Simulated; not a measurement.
Input of the run:

```
crystal:
  lattice:
    - [3.125107, 0.0, 0.0]
    - [0.0, 3.125107, 0.0]
    - [0.0, 0.0, 3.125107]
  atoms:
    - { symbol: Os, position: [0.0, 0.0, 0.0] }
    - { symbol: Ti, position: [0.5, 0.5, 0.5] }
  symmetry: { tolerance: 0.0003 }
kpoints:
  mp_grid: { grid: [11, 11, 11], shift: [0, 0, 0] }
  band_path:
    path:
      - [0.0, 0.0, 0.0]
      - [0.0, 0.5, 0.0]
      - [0.5, 0.5, 0.0]
      - [0.0, 0.0, 0.0]
      - [0.5, 0.5, 0.5]
      - [0.0, 0.5, 0.0]
      - [0.5, 0.5, 0.5]
      - [0.5, 0.5, 0.0]
    npoints: 8
magnetization:
  spin_polarized: false
scf:
  occupations: { method: fermi_dirac }
  lower_state_search: "off"
  max_iter: 200
hamiltonian:
  pseudopotentials: { kind: paw }
  xc: r2scan
basis:
  ecutwfc: 500
  fft_grid_basis: typed
output:
  forces: true
  stress: true
  eigenvalues: true
  bader: true
  populations: true
  elf: true
  write_potential: true
  volumetric_format: npy
  dos:
    e_range: [-12, 8]
    de: 0.05
    projected: { site_lists: { Os: [Os], Ti: [Ti] } }
checkpoint:
  read: saved_state
```

Predict the main features of the band structure. The path is Γ–X–M–Γ–R–X–R–M.

A metal: 3 bands cross the Fermi level along this path. The last band that the electron count would fill rises to 0.68 eV above the Fermi level at M, leaving holes there, and the next band dips to 0.46 eV below it between X and M, holding electrons: an overlap of 1.14 eV. Bands cross the Fermi level on Γ–X, X–M, M–Γ, R–X, X–R and R–M, and not on Γ–R. At M the nearest levels lie 3.18 eV below and 0.68 eV above the Fermi level.

The cell is at −10 GPa in this functional. Spin-orbit coupling is left out, which matters for Os.

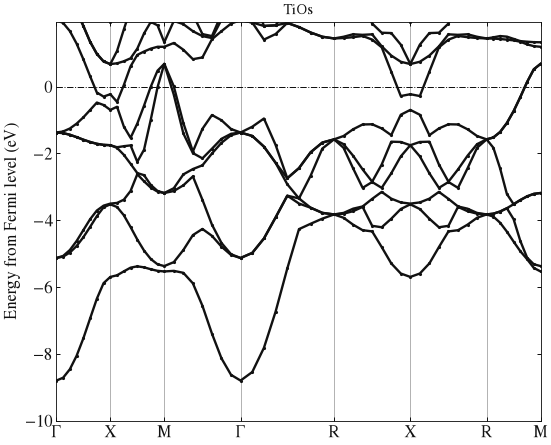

Band structure. Energies are counted from the Fermi level. The path runs straight from each named point to the next.

Simulated data, not a measurement (program: the program).

Cost: the run behind this (2 atoms in its input) took 15 s (wall time) on one thread (processor not recorded). The program was a development build.
